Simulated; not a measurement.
Geometry relaxation of W (part 2 of 3)

Continued. System: W (slab, 20 atoms in the cell). Method: DFT PBE, scalar-relativistic, plane waves, PAW, no spin polarisation; cutoff 420 eV, 3×3×1 k-mesh, Gaussian smearing of 0.1 eV. The structure derives from an entry of the Crystallography Open Database. The input holds or restrains some coordinates. It belongs to a series of runs on one base structure; here: clean slab, lower planes held.

Geometry of the input (Å; fractional positions):
```
6.3671  0.0000  0.0000
0.0000  6.3671  0.0000
0.0000  0.0000  22.3671
W  0.2500  0.7500  0.3577
W  0.2500  0.2500  0.3577
W  0.7500  0.7500  0.3577
W  0.7500  0.2500  0.3577
W  0.5000  0.5000  0.4288
W  0.5000  0.0000  0.4288
W  0.0000  0.5000  0.4288
W  0.0000  0.0000  0.4288
W  0.7500  0.2500  0.5000
W  0.7500  0.7500  0.5000
W  0.2500  0.2500  0.5000
W  0.2500  0.7500  0.5000
W  0.0000  0.0000  0.5712
W  0.0000  0.5000  0.5712
W  0.5000  0.0000  0.5712
W  0.5000  0.5000  0.5712
W  0.2500  0.7500  0.6423
W  0.2500  0.2500  0.6423
W  0.7500  0.7500  0.6423
W  0.7500  0.2500  0.6423
```

## The program's output, continued
```
SCF iter   1: F=—  HF=-207675.229509 eV  |F-HF|=—  |Δ(HF+E_count)|=         —  Δρ=1.50e-3  dr2=1.06e-1  ethr=8.88e-4  p=0.035 e·Å  D=6.97e-3 V/Å  ΔV_dip=-0.16 eV  dr2_dipole=2.39e-2  V_vac-E_F(+/−)=4.07/4.23 eV  ⟨swp⟩=2.3  Hψ=672  notcnv=0  defer=39
efield: sawtooth ramp at fractional position 0.9800 (handed on by an earlier solve), width 0.0400; the density the first Hamiltonian is built on has a dipole p = 0.035 e·Å; the dipole correction subtracts the counter field D = 6.97e-3 V/Å, which shifts the + side's vacuum level by -0.16 eV against the − side's; the planar-averaged density in the ramp window peaks in size at 6.4e-7 e/Å³
preconditioner: auto → LDOS  [metal: Δε(μ)=0.036 eV  Ē_g=4.200 eV  σ=0.100 eV  W_gap=0.20  n_scr=178 (ndim 8)  ℏωp=13.5 eV  f_vac=0.551  D(μ)=25.94/eV (n_scr^D=188)  β→1.0]
SCF iter   2: F=—  HF=-207675.226649 eV  |F-HF|=—  |Δ(HF+E_count)|=   2.86e-3  Δρ=7.10e-4  dr2=1.62e-2  ethr=3.79e-5  p=0.041 e·Å  D=8.23e-3 V/Å  ΔV_dip=-0.18 eV  dr2_dipole=2.73e-5  V_vac-E_F(+/−)=4.04/4.23 eV  ⟨swp⟩=2.0  Hψ=698  notcnv=0  defer=41
SCF iter   3: F=—  HF=-207675.225152 eV  |F-HF|=—  |Δ(HF+E_count)|=   1.50e-3  Δρ=3.01e-4  dr2=6.49e-3  ethr=5.79e-6  p=0.035 e·Å  D=6.93e-3 V/Å  ΔV_dip=-0.15 eV  dr2_dipole=1.63e-3  V_vac-E_F(+/−)=4.07/4.22 eV  ⟨swp⟩=3.0  Hψ=807  notcnv=0  defer=41
SCF iter   4: F=—  HF=-207675.224858 eV  |F-HF|=—  |Δ(HF+E_count)|=   2.94e-4  Δρ=1.36e-4  dr2=1.02e-3  ethr=2.32e-6  p=0.035 e·Å  D=6.96e-3 V/Å  ΔV_dip=-0.16 eV  dr2_dipole=2.05e-4  V_vac-E_F(+/−)=4.07/4.22 eV  ⟨swp⟩=2.0  Hψ=540  notcnv=0  defer=41
SCF iter   5: F=—  HF=-207675.224366 eV  |F-HF|=—  |Δ(HF+E_count)|=   4.92e-4  Δρ=2.16e-5  dr2=2.08e-5  ethr=3.64e-7  p=0.035 e·Å  D=6.97e-3 V/Å  ΔV_dip=-0.16 eV  dr2_dipole=5.28e-6  V_vac-E_F(+/−)=4.07/4.22 eV  ⟨swp⟩=2.0  Hψ=613  notcnv=0  defer=41
SCF iter   6: F=—  HF=-207675.224367 eV  |F-HF|=—  |Δ(HF+E_count)|=   8.02e-7  Δρ=9.11e-6  dr2=3.91e-6  ethr=7.44e-9  p=0.035 e·Å  D=6.92e-3 V/Å  ΔV_dip=-0.15 eV  dr2_dipole=5.45e-7  V_vac-E_F(+/−)=4.07/4.22 eV  ⟨swp⟩=2.3  Hψ=744  notcnv=0  defer=41
SCF iter   7: F=-207675.224367 eV  HF=-207675.224367 eV  |F-HF|=1.03e-7  |Δ(HF+E_count)|=   1.41e-7  Δρ=2.12e-6  dr2=1.56e-7  ethr=4.35e-10  p=0.035 e·Å  D=6.90e-3 V/Å  ΔV_dip=-0.15 eV  dr2_dipole=1.47e-8  V_vac-E_F(+/−)=4.07/4.22 eV  ⟨swp⟩=24.0  Hψ=4939  notcnv=0
SCF 5 converged in 7 iterations: F = -207675.224367 eV  dr2 = 1.56e-7
relax step   5: F+E_penalty+E_count = -207675.22436663 eV  Δ(F+E_penalty+E_count) = -5.418e-3 eV  max|allowed force component| = 1.805e-2 eV/Å  Δτ_max = 0.0222 Å  (7 SCF iters, dr2 threshold 1.22e-6 eV, accepted)
iter 1 solved again at ethr=5.55e-11 eV; its pass at ethr=3.10e-3 eV (dr2=1.55e-7 eV) is discarded
SCF iter   1: F=—  HF=-207675.224338 eV  |F-HF|=—  |Δ(HF+E_count)|=         —  Δρ=2.16e-6  dr2=1.56e-7  ethr=5.55e-11  p=0.035 e·Å  D=6.90e-3 V/Å  ΔV_dip=-0.15 eV  dr2_dipole=1.48e-8  V_vac-E_F(+/−)=4.07/4.22 eV  ⟨swp⟩=1.0  Hψ=1188  notcnv=0
efield: sawtooth ramp at fractional position 0.9800 (handed on by an earlier solve), width 0.0400; the density the first Hamiltonian is built on has a dipole p = 0.035 e·Å; the dipole correction subtracts the counter field D = 6.90e-3 V/Å, which shifts the + side's vacuum level by -0.15 eV against the − side's; the planar-averaged density in the ramp window peaks in size at 6.8e-7 e/Å³
preconditioner: auto → LDOS  [metal: Δε(μ)=0.011 eV  Ē_g=4.195 eV  σ=0.100 eV  W_gap=0.06  n_scr=178 (ndim 8)  ℏωp=13.5 eV  f_vac=0.551  D(μ)=26.17/eV (n_scr^D=204)  β→1.0]
SCF iter   2: F=-207675.224367 eV  HF=-207675.224367 eV  |F-HF|=3.96e-8  |Δ(HF+E_count)|=   2.90e-5  Δρ=1.28e-6  dr2=5.73e-8  ethr=3.57e-11  p=0.035 e·Å  D=6.90e-3 V/Å  ΔV_dip=-0.15 eV  dr2_dipole=2.18e-9  V_vac-E_F(+/−)=4.07/4.22 eV  ⟨swp⟩=9.7  Hψ=3932  notcnv=0
SCF 6 converged in 2 iterations: F = -207675.224367 eV  dr2 = 5.73e-8
relax step   6: F+E_penalty+E_count = -207675.22436672 eV  Δ(F+E_penalty+E_count) = -8.725e-8 eV  max|allowed force component| = 1.816e-2 eV/Å  Δτ_max = 0.0000 Å  (2 SCF iters, accepted)
```

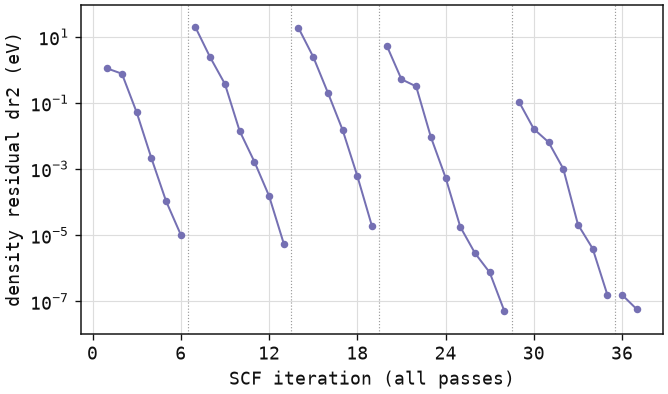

Fig. 1: Convergence of the self-consistent field: density residual dr2 against the SCF iteration. The dotted lines part the SCF passes of the relaxation: geometry steps, rejected trials and re-solves on a re-selected basis. The 6 passes take 2 to 9 iterations each, 37 in all.

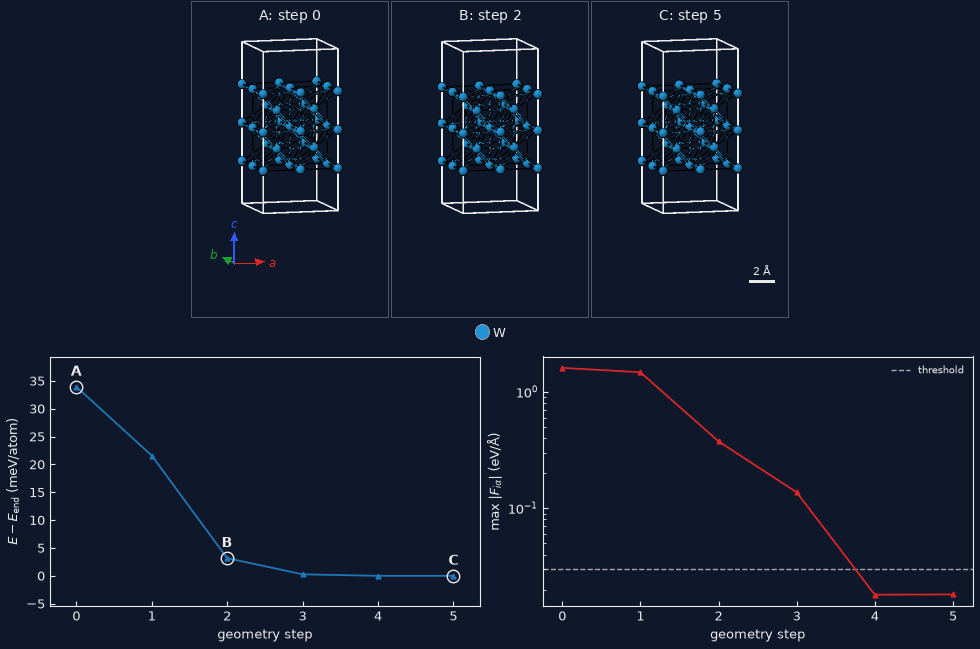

Fig. 2: Frames of the restrained relaxation (ball-and-stick view of the cell of the calculation, with the vacuum cut short (origin shifted), seen slightly off an axis) above the curves, on which the letters mark them (the first geometry is step 0 here and step 1 in the log).

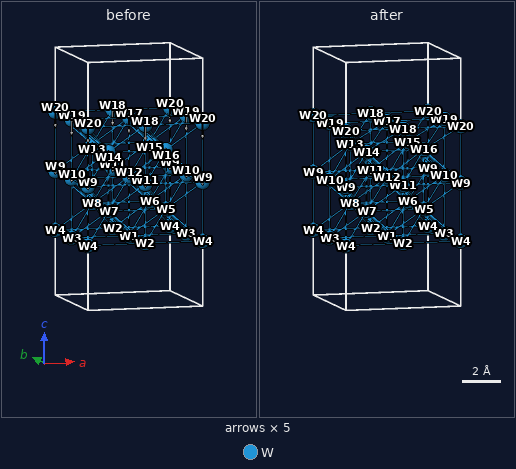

Fig. 3: Before (left) and after (right) the restrained relaxation, at one scale (ball-and-stick view of the cell of the calculation, with the vacuum cut short (origin shifted), seen slightly off an axis). The white arrows give the displacements, magnified 5 times. After 5 geometry steps the energy has fallen by 33.9 meV per atom. Largest force component left free by the constraints: 1.6 eV/Å at the start, 0.018 eV/Å at the end. The largest moves, 0.18 Å, are those of W17, W18, W19 and W20. The cell doesn't change. Among the contacts that change: W10–W19 3.184 → 3.045 Å, W13–W17 2.757 → 2.643 Å, W1–W12 3.184 → 3.140 Å, W10–W13 2.757 → 2.797 Å. (Atoms are counted from 1 in the order of the input.)

```
WARN: The output density's exchange-correlation potential varies sharply where the density is thin. Do not read a vacuum level from v_tot or v_xc, or from such a field of the output density. On a cell that repeats whose density bears no net charge and no dipole along the vacuum's axis use v_es (v_loc + v_h of the components); under efield.dipole_correction with no amplitude use v_es + v_field, which holds any external_charges[].barrier, or the levels of the report's work_function block, which leave it out; under a non-zero efield.amplitude the vacuum is tilted and has no level; on a cell that repeats and bears such a dipole with no correction it is tilted too, and efield.dipole_correction with no amplitude gives each side of its ramp a level where efield: is served; in a cell that repeats whose density bears a net charge (total_charge, or a fill off its count) it is curved and has none; of a slab under crystal.periodic whose density bears no net charge use v_es, which has a level on each side, short of where the two are joined; of another it falls or rises all the way out and has none; of a slab beside external_charges read slab_vacuum_level instead, which it has where they leave it neutral. The grid or the basis barely resolves most such structure, and the values can differ between equally converged runs; as a rule a tighter scf.convergence.dr2_threshold does not remove it. Where the density itself ripples (under the LDA too) a higher basis.ecutwfc lessens it. The files hold the spikes' plane waves up to the density's cutoff. Files: v_tot_of_output_density and the like, and their columns of v_z.tsv (output.write_potential); v_xc_of_output_density and the like, and their columns of v_comp_z.tsv (output.write_potential_components). Measured: with its Gaussian average of σ = 0.25 Å subtracted twice, the exchange-correlation potential is over 0.1 eV at 776 of the grid points where the equally averaged density (valence and model cores) is under 1e-3 e/Å³, and 0.210 eV at the most among them, at an averaged density of 4.8e-8 e/Å³. See output.write_potential in the manual, Limitations
SCF converged after 2 iterations
Free energy (F): -207675.224367 eV
Harris-Foulkes:  -207675.224367 eV  (|F-HF|=3.96e-8)
Internal energy: -207675.093529 eV  (E = F + TS)
E sigma→0 (E₀):  -207675.158948 eV
Entropy (-TS):   -0.130837 eV (-6.542 meV/atom)
Fermi energy:    5.289545 eV
Dipole field:    D = 0.006866 V/Å  (p = 0.034407 e·Å, saw-weighted, corrected)
Work function:   Φ+ = 4.0702 eV   Φ− = 4.2238 eV
Levels:          The Fermi level and band energies are counted from a zero that moves with the ramp; work functions are not
--- Per-component energies (eV) ---
  E_band       = -6398.674612
  E_kinetic    = 8950.383944
  E_local      = -290859.707797  (includes V_loc(G=0)·N_el)
  E_nonlocal   = 31.643922
  E_hartree    = 141356.730668
  E_xc         = -5307.437519
  E_vxc        = -4734.415533  (∫ρ·V_xc dr)
  E_paw        = -171251.252265  (= ΣΔE_a)
  E_vpaw       = -2500.169631  (= ΣTr[D̂ρ^β])
  E_aug_tail   = -0.001189  (compensation charges beyond the density's cutoff)
  E_efield     = 0.000118  (sawtooth field / dipole correction)
  E_vefield    = 0.077366  (∫n·V_field dr)
  E_ewald      = 109404.546589
  E_smearing   = -0.130837  (= −TS)
  E_closure    = -0.000000  (closes the sum)
  Σ components = -207675.224367   (vs F -207675.224367, Δ=0.00e0)
--- Forces (eV/Å), atoms counted from 1 ---
  atom   1  W      0.00000000     0.00000000     1.52665711
  atom   2  W      0.00000000    -0.00000000     1.52665711
  atom   3  W     -0.00000000     0.00000000     1.52665711
  atom   4  W      0.00000000    -0.00000000     1.52665711
  atom   5  W     -0.00000000     0.00000000    -1.51542979
  atom   6  W     -0.00000000     0.00000000    -1.51542979
  atom   7  W     -0.00000000     0.00000000    -1.51542979
  atom   8  W      0.00000000     0.00000000    -1.51542979
  atom   9  W     -0.00000000    -0.00000000    -0.01816374
  atom  10  W     -0.00000000     0.00000000    -0.01816374
  atom  11  W     -0.00000000    -0.00000000    -0.01816374
  atom  12  W     -0.00000000     0.00000000    -0.01816374
  atom  13  W      0.00000000    -0.00000000    -0.00293900
  atom  14  W      0.00000000    -0.00000000    -0.00293900
  atom  15  W      0.00000000     0.00000000    -0.00293900
  atom  16  W      0.00000000     0.00000000    -0.00293900
  atom  17  W      0.00000000     0.00000000     0.00991224
  atom  18  W      0.00000000     0.00000000     0.00991224
  atom  19  W      0.00000000     0.00000000     0.00991224
  atom  20  W      0.00000000    -0.00000000     0.00991224
  max |Σ_I F_I| component: 1.47e-4 eV/Å
--- Band table (eV) ---
  k-point 0: bands = ["-68.7758", "-68.7363", "-68.7363", "-68.7284", "-68.7280", "-68.7136", "-68.7136", "-68.7058", "-68.5637", "-68.5419", "-68.5419", "-68.5334", "-68.5182", "-68.4720", "-68.4720", "-68.4669", "-68.4669", "-68.4633", "-68.4586", "-68.3837", "-33.5673", "-33.5673", "-33.5311", "-33.5311", "-33.4648", "-33.4648", "-33.3158", "-33.3158", "-33.2786", "-33.2786", "-33.2347", "-33.1822", "-33.1822", "-33.1717", "-33.1545", "-33.1545", "-33.1056", "-33.0533", "-32.9948", "-32.9922",
      "-32.9922", "-32.9776", "-32.9776", "-32.9761", "-32.9761", "-32.9328", "-32.9328", "-32.8791", "-32.8791", "-32.8234", "-32.7896", "-32.7896", "-32.7806", "-32.7581", "-32.7581", "-32.7244", "-32.7244", "-32.6798", "-32.6798", "-32.6689", "-32.6684", "-32.5878", "-32.5878", "-32.5603", "-32.5603", "-32.5367", "-32.5367", "-32.4689", "-32.4689", "-32.4462", "-32.4462", "-32.4172", "-32.4077", "-32.4077", "-32.2822", "-32.2822", "-32.2601", "-32.2601", "-32.2545", "-32.2545",
      "-3.4875", "-1.6603", "-0.5399", "-0.5399", "-0.4200", "-0.4200", "-0.2229", "-0.0672", "0.0299", "0.1180", "0.1565", "0.1565", "0.6051", "0.9893", "1.0277", "1.0277", "1.0412", "1.0412", "1.3160", "1.3668", "1.9161", "1.9161", "2.0008", "2.1847", "2.1847", "2.3732", "2.3732", "2.3953", "2.3953", "2.6628", "2.6628", "2.8760", "2.9463", "2.9463", "2.9491", "3.0778", "3.0778", "3.4201", "3.4201", "3.8437",
      "3.8437", "3.8639", "3.8639", "4.1921", "4.1921", "4.2046", "4.2046", "4.2700", "4.2700", "4.3342", "4.6306", "4.6306", "4.9186", "5.0213", "5.0213", "5.0543", "5.2320", "5.2914", "5.2914", "5.3267", "5.3291", "5.3291", "5.5569", "5.5569", "6.3148", "6.3148", "6.5630", "6.5630", "6.8025", "6.8025", "6.8564", "6.8564", "6.8765", "6.8765", "6.9560", "6.9560", "6.9800", "7.0071", "7.0504", "7.0504",
      "7.0586", "7.1290", "7.4847", "7.4847", "7.5701", "7.5701", "7.7403", "7.8672"]
  k-point 1: bands = ["-68.7663", "-68.7464", "-68.7343", "-68.7301", "-68.7251", "-68.7180", "-68.7116", "-68.7077", "-68.5510", "-68.5398", "-68.5355", "-68.5354", "-68.5230", "-68.5153", "-68.4698", "-68.4655", "-68.4648", "-68.4607", "-68.4252", "-68.3946", "-33.5131", "-33.5000", "-33.4652", "-33.4530", "-33.4198", "-33.4131", "-33.3800", "-33.3514", "-33.3304", "-33.3120", "-33.2380", "-33.2344", "-33.1658", "-33.1508", "-33.1431", "-33.1413", "-33.1294", "-33.1288", "-33.0510", "-33.0377",
      "-32.9914", "-32.9877", "-32.9779", "-32.9774", "-32.9697", "-32.9344", "-32.9198", "-32.9160", "-32.8878", "-32.8859", "-32.8334", "-32.8303", "-32.8185", "-32.7826", "-32.7573", "-32.7347", "-32.7241", "-32.6992", "-32.6174", "-32.6053", "-32.5950", "-32.5754", "-32.5684", "-32.5259", "-32.5161", "-32.5116", "-32.5043", "-32.5030", "-32.4948", "-32.4588", "-32.4348", "-32.4027", "-32.3861", "-32.3424", "-32.3039", "-32.2984", "-32.2942", "-32.2884", "-32.2674", "-32.2670",
      "-2.8892", "-1.4121", "-1.2429", "-0.6181", "0.0236", "0.0667", "0.0759", "0.1875", "0.2408", "0.3071", "0.4739", "0.5144", "0.7985", "0.8500", "1.0089", "1.0418", "1.0783", "1.3662", "1.3743", "1.4026", "1.6755", "1.8418", "1.8503", "2.1431", "2.1471", "2.1946", "2.3407", "2.3482", "2.4585", "2.4958", "2.7487", "2.8621", "2.9163", "2.9181", "3.0387", "3.0864", "3.0995", "3.2624", "3.4038", "3.5132",
      "3.5705", "3.6717", "3.7051", "3.7513", "3.7603", "3.9074", "4.0111", "4.1976", "4.2199", "4.2770", "4.4647", "4.4673", "4.4925", "4.6255", "4.7292", "4.7898", "5.2065", "5.2357", "5.3779", "5.3876", "5.4310", "5.5889", "5.6543", "5.6721", "5.7980", "5.8284", "6.0795", "6.0853", "6.2384", "6.3008", "6.3948", "6.5155", "6.5406", "6.5505", "6.5948", "6.5969", "6.7105", "6.8285", "6.8865", "7.0427",
      "7.0668", "7.1156", "7.1707", "7.2971", "7.4465", "7.4552", "7.5194", "7.6866"]
```

Cost: a run of the PBE relaxation behind this (20 atoms in its input) needed 83 s of wall time on 4 threads of Arm Neoverse V2, with a peak memory of 2 GiB. Command: `dft run input.yaml --threads 4 --pin off --max-ram 10240MiB --backend cpu --events-out ev --progress --plain --runs-dir out`. The host was shared with other jobs. The program was a development build.
